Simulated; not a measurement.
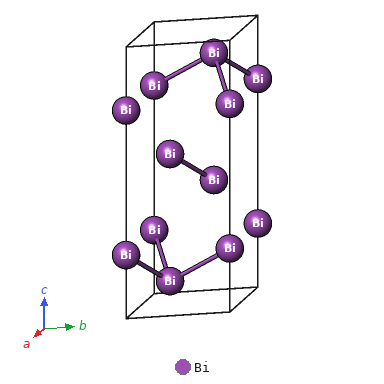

System: Bi, space group R-3m (No. 166). The picture shows the conventional cell.

Structure:
```cif
data_structure
_symmetry_space_group_name_H-M 'P 1'
_symmetry_Int_Tables_number 1
_cell_length_a 4.7458
_cell_length_b 4.7458
_cell_length_c 4.7458
_cell_angle_alpha 57.233
_cell_angle_beta 57.233
_cell_angle_gamma 57.233
_cell_volume 70.77
loop_
_atom_site_label
_atom_site_type_symbol
_atom_site_fract_x
_atom_site_fract_y
_atom_site_fract_z
_atom_site_occupancy
Bi1 Bi 0.23389 0.23389 0.23389 1
Bi2 Bi 0.76611 0.76611 0.76611 1
```

How it was computed, with an electronic-structure code: periodic Kohn-Sham DFT of a crystal at fixed atoms, scaled to the stated factor times the given cell; pressure positive in compression, energy less spherical unpolarised free atoms. Level: LDA, no spin-orbit coupling.

```tsv
setting	value
method	all-electron LAPW
relativity	scalar
k mesh	11×11×11
occupations	Fermi–Dirac
smearing width	0.03 eV
basis error target	0.25 (meV/atom)
nucleus	Gaussian
```

V(given) is 35.38 Å³/atom.

Predict the energy less free atoms and pressure against V/V(given). The V/V(given) takes the values 0.94, 0.96, 0.98, 1.00, 1.01, 1.02, 1.04.

A third-order Birch–Murnaghan fit gives V0 = 34.07 Å³/atom, B0 = 52.8 GPa and B′ = 4.6. The energy less free atoms is −4.5528 eV/atom at V/V(given) 0.94 and −4.5250 eV/atom at 1.04; the lowest computed point is at V/V(given) 0.96 (−4.5561 eV/atom), and no other minimum shows. The pressure falls from 1.340 GPa at V/V(given) 0.94 to −3.396 GPa at 1.04, and changes sign near 0.96.

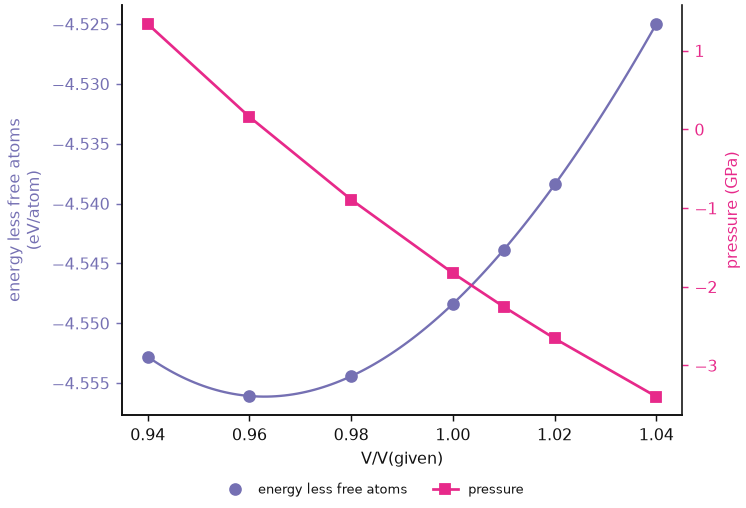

Caveats: no spin-orbit coupling on heavy atoms; the atomic fractions, and in a volume scan the shape, are frozen while scaling, which makes layered, chain and framework solids too stiff.

Cost: 7 timed runs behind this (inputs of 2 atoms) took 85 s to 2.3 min of wall time each (median 95 s), on one thread of Arm Neoverse V1. Launch command: `dft run input.yaml --threads 1 --pin off --max-ram 3072MiB --backend cpu --events-out ev --progress --plain --runs-dir out`. The hosts were shared with other jobs. The program was a development build.
